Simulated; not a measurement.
# Run report: AgCl, band-structure calculation

System: AgCl (4 atoms in the cell).
Method: DFT, r2SCAN, plane waves, PAW, no spin polarisation.

The structure derives from a Materials Project entry. The geometry comes from this level: r2SCAN (a point of a series of strains).

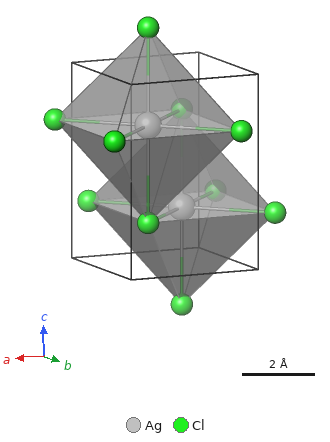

*The input geometry (polyhedral view of the cell of the calculation, seen at an oblique angle; polyhedra are completed across the faces of the cell). An atom can appear more than once, as a periodic image.*

## Summary

| quantity | value |
| --- | --- |
| outcome | converged |
| space group (tolerance 0.01 Å) | Fm-3m (225) |
| electrons treated | 52 |
| free energy | −17377.4935 eV |
| Fermi energy | 7.802 eV |
| gap on the k-point mesh | 1.47 eV |
| pressure | 0.00 GPa |
| largest force (length of the vector) | under 0.001 eV/Å |
| hardware | 4 threads of Arm Neoverse V1, 24 GiB of memory available, shared host |
| wall time | 14 s (CPU time 45 s) |
| peak memory | 0.65 GiB |

## Input
```yaml
crystal:
  lattice:
    - [3.9166762195, 0.0, 0.1936458359]
    - [0.0, 3.921246602, 0.0]
    - [-0.2730111633, 0.0, 5.5375273353]
  atoms:
    - { symbol: Ag, position: [0.2500548767, 0.25, 0.2500031849] }
    - { symbol: Ag, position: [0.7499451233, 0.75, 0.7499968151] }
    - { symbol: Cl, position: [0.7500376899, 0.75, 0.2499964645] }
    - { symbol: Cl, position: [0.2499623101, 0.25, 0.7500035355] }
kpoints:
  mp_grid: { grid: [6, 6, 6] }
  band_path:
    path:
      - [0.0, 0.0, 0.0]
      - [0.5000136275, 0.4999863725, 9.82862e-05]
      - [0.5000136275, 0.4999863725, 0.5000982814]
      - [0.5000136275, 0.0, 0.5000982814]
      - [0.24988252, 0.0, 1.000049109]
      - [0.7501447351, 0.0, 0.0001474537]
      - [0.7501447351, 0.2498688992, 0.0001474537]
      - [0.24988252, 0.2498688992, 1.000049109]
    npoints: 1
hamiltonian:
  xc: r2scan
scf:
  occupations: { method: fixed }
  n_extra_bands: 5
output:
  forces: true
  stress: true
  eigenvalues: true
  write_density: true
  write_potential: true
  elf: true
  volumetric_format: npy
```

Launch command:
```bash
dft run input.yaml --threads 4 --pin off --max-ram 4608MiB --backend cpu --events-out ev --progress --plain --runs-dir out
```

## The program's output
```
scf.n_extra_bands = 5 over 26 filled bands (N_el = 52.0): the run solves 31 bands
Engine: dft, aarch64-unknown-linux-gnu
Pseudopotentials: kind: paw
Pseudopotential: Ag, paw, valence charge 19, recommended cutoff 500 eV (meta_gga), Ag.paw
Pseudopotential: Cl, paw, valence charge 7, recommended cutoff 500 eV (meta_gga), Cl.paw
Functional definition: r2SCAN
  parameter k0 = 0.174
  parameter k1 = 0.065
  parameter a1 = 4.9479
  exchange = r2scan_x(k0 = k0, k1 = k1, a1 = a1)
  correlation = r2scan_c
Crystal: 4 atoms, lattice volume = 85.254 Å³
Basis set: ecut = 500 eV, 2173 PW (Γ), exchange–correlation on 120×120×180 points (64 copies of the dense FFT grid, shifted against one another)
Bands: 31, of which v1, the nominal top of the filled ones, is band 26 counted from 1 (25 counted from 0)
Symmetry: 4 space group operations
Space group: P21/m (ITA 11), of the structure as read, at distance tolerance 4.4e-5 Å
k-points: 80 of 216
Non-local potential: Ag, projectors of the file, l = 0: 3, l = 1: 2, l = 2: 2, l = 3: 1
Non-local potential: Cl, projectors of the file, l = 0: 2, l = 1: 2, l = 2: 2
PAW form: soft (Blöchl's): semilocal exchange-correlation on the pseudo side does not see the compensation charge
PAW frozen core: Ag, regenerated for the run's functional (the file was generated under x = pbe(κ = 0.804, μ = 0.2195149727645171), c = pbe(β = 0.06672455060314922))
PAW frozen core: Cl, regenerated for the run's functional (the file was generated under x = pbe(κ = 0.804, μ = 0.2195149727645171), c = pbe(β = 0.06672455060314922))
PAW one-centre angular grid: Ag, 590 points (default); XC on 160 Gauss nodes
PAW one-centre angular grid: Cl, 302 points (default); XC on 160 Gauss nodes
Initial density: superposition of atomic densities (neutral atoms: chi_scale 0, normalization atom), corrected by the library's trained network
Initial wavefunctions: pseudopotential atomic-orbital guess
Functional: x = r2scan, c = r2scan; τ floored in thin density (d = 2e-4 eV/Å³)
SCF iter   1: F=—  HF=-17377.490673 eV  |F-HF|=—  |Δ(HF+E_count)|=         —  Δρ=7.83e-3  dr2=3.78e-2  dr2_τ=1.07e-2  ethr=1.77e-3  ⟨swp⟩=4.8  Hψ=7968  notcnv=0  defer=236
preconditioner: auto → Resta (q_TF=auto, 2.512 Å⁻¹)  ε∞=6.2  [insulator: Δε(μ)=1.519 eV  Ē_g=10.567 eV  n_scr=20 (ndim 8)  ℏωp=24.1 eV  f_vac=0.033  ε∞_Penn≈6.2]
SCF iter   2: F=—  HF=-17377.492969 eV  |F-HF|=—  |Δ(HF+E_count)|=   2.30e-3  Δρ=4.05e-3  dr2=6.55e-3  dr2_τ=1.25e-3  ethr=7.27e-5  ⟨swp⟩=2.8  Hψ=4113  notcnv=0  defer=240
SCF iter   3: F=—  HF=-17377.493422 eV  |F-HF|=—  |Δ(HF+E_count)|=   4.54e-4  Δρ=1.25e-3  dr2=8.16e-4  dr2_τ=5.69e-5  ethr=1.26e-5  ⟨swp⟩=2.3  Hψ=2612  notcnv=0  defer=240
SCF iter   4: F=—  HF=-17377.493481 eV  |F-HF|=—  |Δ(HF+E_count)|=   5.90e-5  Δρ=2.01e-4  dr2=2.90e-5  dr2_τ=2.02e-6  ethr=1.57e-6  ⟨swp⟩=2.4  Hψ=3988  notcnv=0  defer=232
SCF iter   5: F=—  HF=-17377.493492 eV  |F-HF|=—  |Δ(HF+E_count)|=   1.08e-5  Δρ=4.37e-5  dr2=1.63e-6  dr2_τ=1.01e-7  ethr=5.58e-8  ⟨swp⟩=2.1  Hψ=3736  notcnv=0  defer=80
SCF iter   6: F=—  HF=-17377.493492 eV  |F-HF|=—  |Δ(HF+E_count)|=   2.76e-7  Δρ=1.07e-5  dr2=1.01e-7  dr2_τ=1.04e-8  ethr=3.13e-9  ⟨swp⟩=2.0  Hψ=3735  notcnv=0  defer=80
SCF iter   7: F=-17377.493492 eV  HF=-17377.493492 eV  |F-HF|=2.24e-9  |Δ(HF+E_count)|=   1.65e-8  Δρ=3.56e-6  dr2=7.23e-9  dr2_τ=7.75e-10  ethr=1.92e-10  ⟨swp⟩=12.8  Hψ=17625  notcnv=0
SCF 1 converged in 7 iterations: F = -17377.493492 eV  dr2 = 7.23e-9
  greatest PAW one-centre occupation: 1.003 electrons in one spin orbital (limit 2), on the Ag atom at site 1 (counted from 0), in its partial waves of l = 1
NSCF: frozen V_eff on 8 k-points
SCF converged after 7 iterations
Free energy (F): -17377.493492 eV
Harris-Foulkes:  -17377.493492 eV  (|F-HF|=2.24e-9)
Internal energy: -17377.493492 eV  (E = F + TS)
E sigma→0 (E₀):  -17377.493492 eV
Fermi energy:    7.801618 eV
--- Per-component energies (eV) ---
  E_band       = -764.157430
  E_kinetic    = 1379.260061
  E_local      = -6428.981006  (includes V_loc(G=0)·N_el)
  E_nonlocal   = 228.507480
  E_hartree    = 2825.847434
  E_xc         = -560.873076
  E_vxc        = -788.219033  (∫ρ·V_xc dr)
  E_paw        = -9185.806198  (= ΣΔE_a)
  E_vpaw       = -857.395658  (= ΣTr[D̂ρ^β])
  E_aug_tail   = 0.000234  (compensation charges beyond the density's cutoff)
  E_vtau       = 50.969053  (kinetic-family band-sum trace: ∫τ·v_τ [+ j·A + Jᵃ·Aᵃ] dr)
  E_ewald      = -5634.156987
  E_core_change = -1.291435  (= ΣΔE_core)
  E_smearing   = -0.000000  (= −TS)
  E_closure    = 0.000000  (closes the sum)
  Σ components = -17377.493492   (vs F -17377.493492, Δ=0.00e0)
--- Forces (eV/Å), atoms counted from 1 ---
  atom   1  Ag    -0.00009528     0.00000000    -0.00000248
  atom   2  Ag     0.00009528    -0.00000000     0.00000248
  atom   3  Cl    -0.00001085     0.00000000     0.00004549
  atom   4  Cl     0.00001085    -0.00000000    -0.00004549
  max |Σ_I F_I| component: 1.69e-21 eV/Å
--- Stress (GPa, compression-positive) ---
       -0.002052       0.000000      -0.000850
        0.000000      -0.001518       0.000000
       -0.000850       0.000000      -0.000800
  P = ⅓ Tr σ = -0.0015 GPa (-0.015 kbar)
--- Band table (eV; the first three rows and the last of 80) ---
  k-point 0: bands = ["-84.2752", "-84.2751", "-46.9644", "-46.9628", "-46.9628", "-46.9617", "-46.9617", "-46.9617", "-7.9719", "-7.5185", "3.3884", "4.6558", "4.6562", "5.0279", "5.3449", "5.3450", "5.3455", "5.3917", "5.3927", "5.3928", "5.4009", "5.4009", "5.5839", "5.8172", "5.8172", "5.9360", "9.2759", "10.7681", "16.1030", "17.0982", "18.9974"]
  k-point 1: bands = ["-84.2752", "-84.2751", "-46.9642", "-46.9627", "-46.9627", "-46.9619", "-46.9617", "-46.9617", "-7.9360", "-7.5420", "3.2647", "4.5139", "4.6375", "4.6379", "5.0489", "5.0645", "5.0647", "5.3240", "5.4130", "5.5715", "5.6742", "5.6744", "5.8705", "5.8705", "6.0803", "6.1246", "9.7289", "11.0042", "16.1877", "16.7347", "18.3750"]
  k-point 2: bands = ["-84.2752", "-84.2752", "-46.9637", "-46.9625", "-46.9625", "-46.9624", "-46.9620", "-46.9619", "-7.8410", "-7.6120", "3.1269", "3.7365", "4.6228", "4.6231", "4.8225", "4.8227", "5.1065", "5.2653", "5.4462", "5.5377", "5.9053", "5.9054", "5.9697", "5.9698", "6.4183", "6.4304", "10.8132", "11.5973", "15.9448", "16.4470", "17.3134"]
  k-point 79: bands = ["-84.2751", "-84.2751", "-46.9636", "-46.9636", "-46.9636", "-46.9636", "-46.9629", "-46.9629", "-7.4840", "-7.4840", "3.5160", "3.5160", "3.7297", "3.7297", "3.7298", "3.7298", "5.7876", "5.7876", "5.7877", "5.7877", "5.8175", "5.8175", "5.8467", "5.8467", "6.6622", "6.6622", "12.5663", "12.5663", "16.1658", "16.1658", "16.1664"]
```

## File bands.tsv
```
# k_distance	band_0	band_1	band_2	band_3	band_4	band_5	band_6	band_7	band_8	band_9	band_10	band_11	band_12	band_13	band_14	band_15	band_16	band_17	band_18	band_19	band_20	band_21	band_22	band_23	band_24	band_25	band_26	band_27	band_28	band_29	band_30
# fermi_ev = 7.801618
# lock_threshold_ev = 1e-6
# [0, 0, 0] at k_distance = 0.000000
# [0.5000136275, 0.4999863725, 0.0000982862] at k_distance = 1.132997
# [0.5000136275, 0.4999863725, 0.5000982814] at k_distance = 1.699637
# [0.5000136275, 0, 0.5000982814] at k_distance = 2.500787
# [0.24988252, 0, 1.000049109] at k_distance = 3.194833
# [0.7501447351, 0, 0.0001474537] at k_distance = 4.582926
# [0.7501447351, 0.2498688992, 0.0001474537] at k_distance = 4.983302
# [0.24988252, 0.2498688992, 1.000049109] at k_distance = 6.371394
# levels_relative_to = fermi_ev
# free_energy_ev = -17377.493492
# largest_residual_norms_ev = 6.574e-4 8.020e-4 5.726e-4 5.876e-4 5.442e-4 5.968e-4 6.161e-4 6.252e-4 1.877e-4 1.707e-4 9.287e-4 1.150e-3 1.522e-3 1.078e-3 1.414e-3 1.453e-3 6.619e-4 1.380e-3 1.362e-3 1.312e-3 6.901e-4 4.837e-4 6.251e-4 5.221e-4 6.706e-4 6.930e-4 1.382e-3 1.459e-3 8.904e-4 8.666e-4 1.737e-3
0.000000	-92.076868	-92.076750	-54.765986	-54.764439	-54.764431	-54.763336	-54.763286	-54.763276	-15.773535	-15.320087	-4.413194	-3.145804	-3.145446	-2.773707	-2.456741	-2.456648	-2.456093	-2.409911	-2.408966	-2.408840	-2.400748	-2.400681	-2.217749	-1.984377	-1.984369	-1.865648	1.474246	2.966480	8.301418	9.296540	11.195825
1.132997	-92.076751	-92.076751	-54.765932	-54.765932	-54.764488	-54.764488	-54.764431	-54.764431	-15.320349	-15.320349	-4.412883	-4.412883	-3.146085	-3.146085	-3.144426	-3.144426	-2.773979	-2.773979	-2.218086	-2.218086	-1.984454	-1.984454	-1.984270	-1.984270	-1.865759	-1.865759	2.966769	2.966769	8.302971	8.302971	9.294068
1.699637	-92.076746	-92.076746	-54.765181	-54.765181	-54.765172	-54.765172	-54.764501	-54.764501	-15.285575	-15.285575	-4.285638	-4.285638	-4.072048	-4.072048	-4.071737	-4.071737	-2.014074	-2.014074	-2.013909	-2.013909	-1.984076	-1.984076	-1.954924	-1.954924	-1.139404	-1.139404	4.764641	4.764641	8.364156	8.364157	8.364808
2.500787	-92.076774	-92.076773	-54.766179	-54.766157	-54.763761	-54.763742	-54.763725	-54.763724	-15.334225	-15.334034	-5.304726	-5.304549	-4.256608	-4.255894	-4.255362	-4.255157	-2.098564	-2.098541	-2.098467	-2.098272	-1.773488	-1.773206	-0.001826	-0.001779	-0.000260	-0.000000	4.735154	4.735884	7.219647	7.220600	8.243840
3.194833	-92.076838	-92.076752	-54.765553	-54.765004	-54.764205	-54.764194	-54.763679	-54.763391	-15.625649	-15.295632	-4.284155	-4.261532	-3.934181	-3.874221	-3.661558	-3.153214	-2.376301	-2.323580	-2.277998	-2.041458	-1.886052	-1.870235	-1.827170	-1.638867	-1.050064	-0.828713	3.056763	4.192930	7.719212	8.689760	9.241646
4.582926	-92.076838	-92.076752	-54.765553	-54.765003	-54.764205	-54.764193	-54.763679	-54.763391	-15.625677	-15.295634	-4.284025	-4.261564	-3.934016	-3.874146	-3.661457	-3.153136	-2.376317	-2.323624	-2.278026	-2.041446	-1.886095	-1.870257	-1.827202	-1.638886	-1.050224	-0.828870	3.056495	4.192708	7.719372	8.689854	9.241851
4.983302	-92.076804	-92.076746	-54.765232	-54.765176	-54.764621	-54.764448	-54.763904	-54.763849	-15.522350	-15.285559	-4.544036	-4.283407	-4.072559	-4.071440	-3.127095	-3.126002	-2.616281	-2.310087	-2.014944	-2.014735	-1.983945	-1.954629	-1.798015	-1.797558	-1.269001	-1.140201	3.949634	4.762075	8.040940	8.363937	8.367255
6.371394	-92.076804	-92.076746	-54.765232	-54.765176	-54.764621	-54.764448	-54.763904	-54.763849	-15.522331	-15.285559	-4.544086	-4.283407	-4.072520	-4.071479	-3.127110	-3.126018	-2.616294	-2.310079	-2.014926	-2.014752	-1.983946	-1.954629	-1.798011	-1.797554	-1.269002	-1.140201	3.949712	4.762075	8.040819	8.363981	8.367211
```

## File v_z.tsv
```
# z_ang	v_es[eV]	v_tot[eV]
# format = dft-planar-average/11
# xc	r2scan
# density_cutoff_ev	2000
# datasets	Ag=:simpson_from_first_knot:soft:shift=0	Cl=:simpson_from_first_knot:soft:shift=0
# lattice	3.916676219	0.000000000	0.193645836
# lattice	0.000000000	3.921246602	0.000000000
# lattice	-0.273011163	0.000000000	5.537527335
# sites	4
# site	47	0.911130329	0.980311651	1.432821556
# site	47	2.732534727	2.940934952	4.298351615
# site	17	2.869402958	2.940934952	1.529603931
# site	17	0.774262098	0.980311651	4.201569240
0.000000	1.210059e1	5.546285e0
0.123206	1.199319e1	5.348105e0
0.246411	1.165940e1	4.725431e0
0.369617	1.100663e1	3.412407e0
0.492823	9.884379e0	1.282973e0
0.616028	8.199025e0	-1.546433e0
0.739234	6.050461e0	-4.873429e0
0.862439	3.751900e0	-8.311528e0
0.985645	1.631344e0	-1.145816e1
1.108851	-7.133685e-2	-1.394892e1
1.232056	-1.216585e0	-1.559859e1
1.355262	-1.722593e0	-1.631537e1
1.478468	-1.552969e0	-1.607669e1
1.601673	-7.195383e-1	-1.488557e1
1.724879	7.170874e-1	-1.280128e1
1.848084	2.652078e0	-9.946807e0
1.971290	4.897820e0	-6.603765e0
2.094496	7.166017e0	-3.169850e0
2.217701	9.112067e0	-5.200596e-2
2.340907	1.051257e1	2.442815e0
2.464113	1.138224e1	4.173284e0
2.587318	1.185766e1	5.101122e0
2.710524	1.207353e1	5.495567e0
2.833729	1.207353e1	5.495567e0
2.956935	1.185766e1	5.101122e0
3.080141	1.138224e1	4.173284e0
3.203346	1.051257e1	2.442815e0
3.326552	9.112067e0	-5.200596e-2
3.449758	7.166017e0	-3.169850e0
3.572963	4.897820e0	-6.603765e0
3.696169	2.652078e0	-9.946807e0
3.819374	7.170874e-1	-1.280128e1
3.942580	-7.195383e-1	-1.488557e1
4.065786	-1.552969e0	-1.607669e1
4.188991	-1.722593e0	-1.631537e1
4.312197	-1.216585e0	-1.559859e1
4.435403	-7.133685e-2	-1.394892e1
4.558608	1.631344e0	-1.145816e1
4.681814	3.751900e0	-8.311528e0
4.805019	6.050461e0	-4.873429e0
4.928225	8.199025e0	-1.546433e0
5.051431	9.884379e0	1.282973e0
5.174636	1.100663e1	3.412407e0
5.297842	1.165940e1	4.725431e0
5.421048	1.199319e1	5.348105e0
```

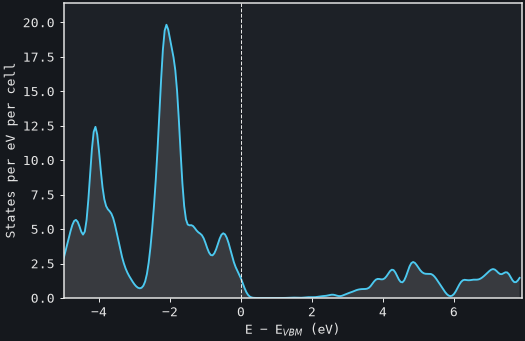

*Density of states (the curve is built from the levels of the k mesh with Gaussians 0.3 eV wide, which also blur the band edges), with energies from the valence-band top.*

There is a gap of 1.47 eV on the k-point mesh. Small ripples come from the finite k-point mesh.

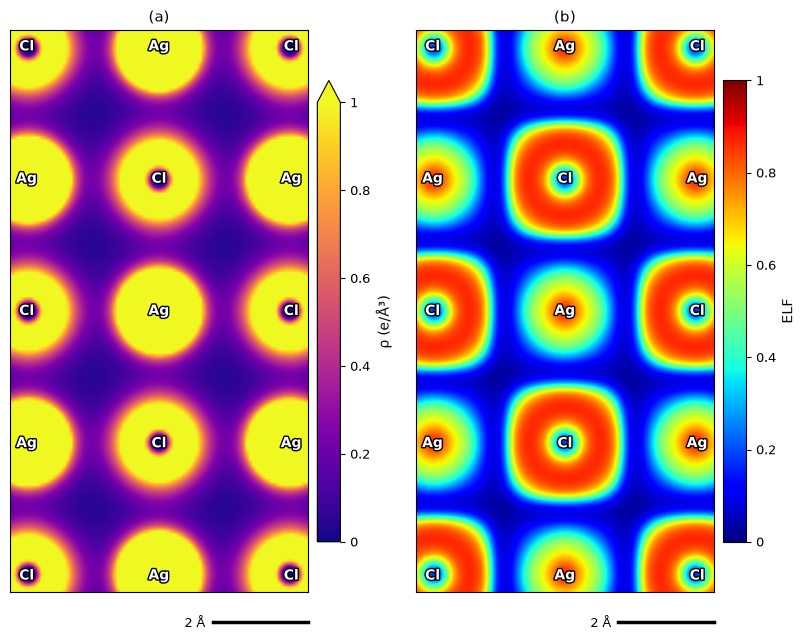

*(a) valence pseudo-density; (b) ELF on the (001) plane of the conventional cell.*

Atoms in the plane: Ag and Cl. Ag–Cl (2.77 Å): ρ at the midpoint is about 0.22 e/Å³; the ELF peaks at about 0.85 in the valence shell of Cl, 0.8 Å from its nucleus, and drops to about 0.10 between the two atoms (ionic bonding with no shared pair). Away from the nuclei the density in this plane falls to 0.05 e/Å³ at its lowest. The strong features right at Ag lie inside the PAW spheres (semicore, d or f shells) and say nothing about bonding. The fields are those of the smooth PAW valence density.

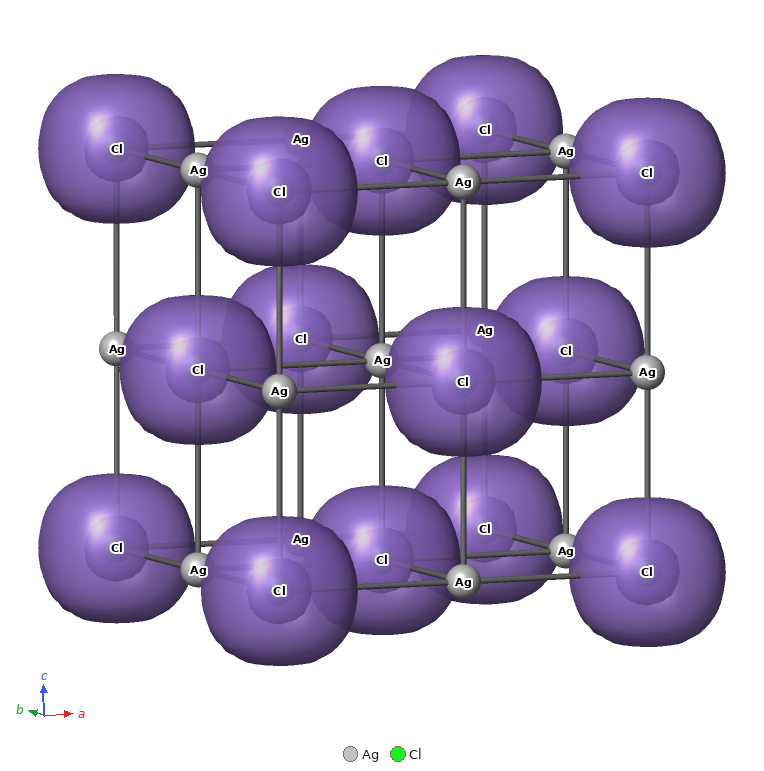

*Isosurface of the ELF at 0.75 (purple), seen slightly off an axis. Core shells and regions of very low density are left out. Sticks mark near contacts. The outline is the cell set on symmetry axes.*


